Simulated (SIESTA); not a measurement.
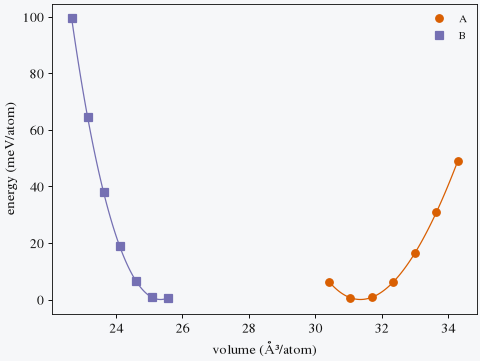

The figure compares two calculations of the energy against volume, each curve from its own zero. The first is for HfTe₂, space group P-3m1 (No. 164).

The cell holds 3 atoms.

Method: DFT in numerical atomic orbitals with pseudopotentials, no spin polarisation; energies at scaled volumes of the given cell, shape and fractions fixed, counted from the fit's minimum, third-order Birch-Murnaghan fit (SIESTA 5.4.2). Level: PBEsol.

```json
{"setting": "k mesh", "value": "8×8×4"}
{"setting": "occupations", "value": "Fermi–Dirac"}
{"setting": "smearing width", "value": "0.05 eV"}
{"setting": "potentials", "value": "PseudoDojo 0.4 standard, converted to PSML, two zetas on semicore shells"}
{"setting": "program settings", "value": "basis DZP, mesh cutoff 800 Ry"}
```

In the second, Hf is replaced by Pd on all its sites, which gives Te₂Pd in the same structure. The second calculation uses k mesh 8×8×5.

**Which of A and B is the second calculation, and what did the change do?**

B. The equilibrium volume falls from 31.36 to 25.34 Å³/atom (−19 %) and the bulk modulus rises from 67.2 to 92.4 GPa (+38 %).

For HfTe₂, limits of the calculation: mulliken charges of long orbitals; short basis over semicore shells; the atomic fractions, and in a volume scan the shape, are frozen while scaling, which makes layered, chain and framework solids too stiff.

For Te₂Pd, limits of the calculation: mulliken charges of long orbitals; the atomic fractions, and in a volume scan the shape, are frozen while scaling, which makes layered, chain and framework solids too stiff.

V0 and the bulk modulus come from third-order Birch–Murnaghan fits.

Of two timed runs behind this (PBEsol equation of state; inputs of 3 atoms), the shorter took 6.2 min of wall time and the longer 7.2 min, on one thread of Intel Xeon 6975P-C (Granite Rapids) or Intel Xeon Platinum 8488C (Sapphire Rapids). The hosts were shared, so the times are rough.
